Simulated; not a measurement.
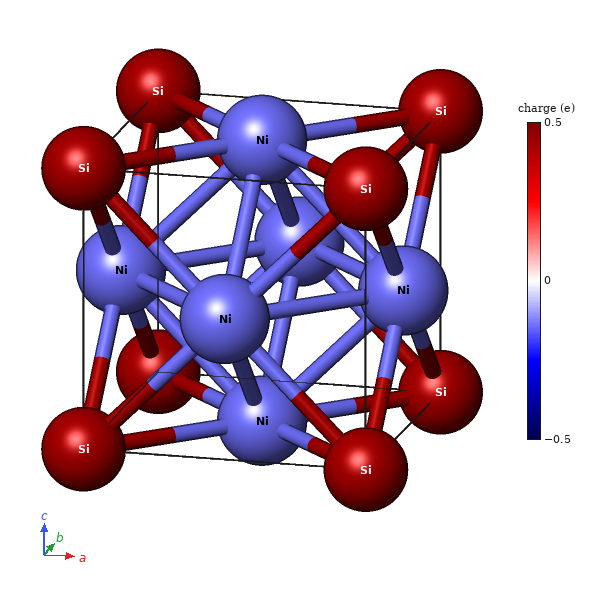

An orthographic ball-and-stick view of the structure, slightly off an axis. The edges of the simulation cell are marked. The atoms of this SiNi3 cell are coloured by their Bader charge.

Results below were computed with DFT PBE, scalar-relativistic, plane waves, PAW; the settings were a 420 eV plane-wave basis, k-point mesh 12×12×12, Gaussian smearing of 0.1 eV, no spin polarisation (a spin-restricted run, not always the ground state).

> Which atoms are positive and which negative?

Most positive: Si; most negative: Ni. Charges: about Si +0.4 e; Ni -0.1 e.

Origin of the cell: a structure as deposited in the Crystallography Open Database. Earlier steps of the study may have refined or changed the cell and positions. The program was used for an electronic-structure calculation on it.

Cost: a run of the PBE single point behind this (4 atoms in its input) needed 31 s of wall time on one thread of Intel Xeon Platinum 8581C (Emerald Rapids), with a peak memory of 0.49 GiB. The host was shared with other jobs. The program was a development build.
